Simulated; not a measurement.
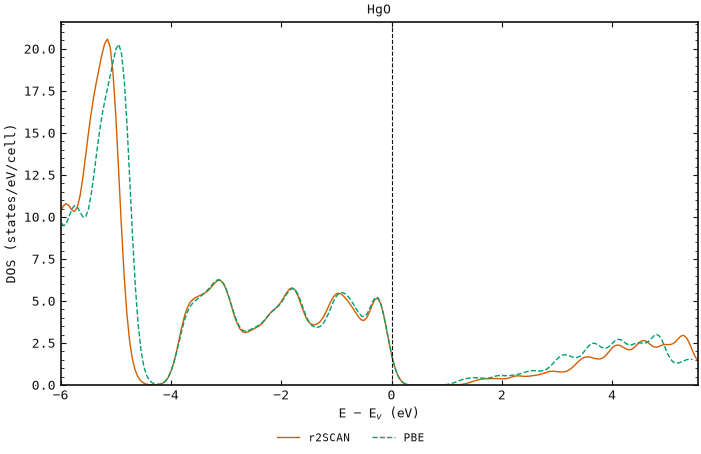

Total densities of states of HgO, space group C2 (No. 5), 6 atoms in the cell, uniaxial (y) strain −4.9%, by two methods on the same cell. The curves are built from the levels of the k mesh with Gaussians 0.3 eV wide, which also blur the band edges. Each is counted from its own valence-band top.

Q: How do the methods compare?

A: r2SCAN gives a gap of 1.44 eV and PBE gives a gap of 1.20 eV. In the window shown, the tallest filled peak lies at −5.1 eV in r2SCAN and −4.9 eV in PBE.

Settings. r2SCAN: DFT, r2SCAN, plane waves, PAW, no spin polarisation, 12×12×4 k mesh, 500 eV cutoff. PBE: DFT, PBE, plane waves, PAW, no spin polarisation, 12×12×4 k mesh, 420 eV cutoff.

Spin-orbit coupling is left out, which matters for Hg.

Wall-clock times with 6 atoms in the input: PBE single point, 18 s; r2SCAN single point, 48 s. They ran on 4 threads of Arm Neoverse V1. This isn't a like-for-like benchmark. The hosts were shared, so the times are rough. The program was a development build.
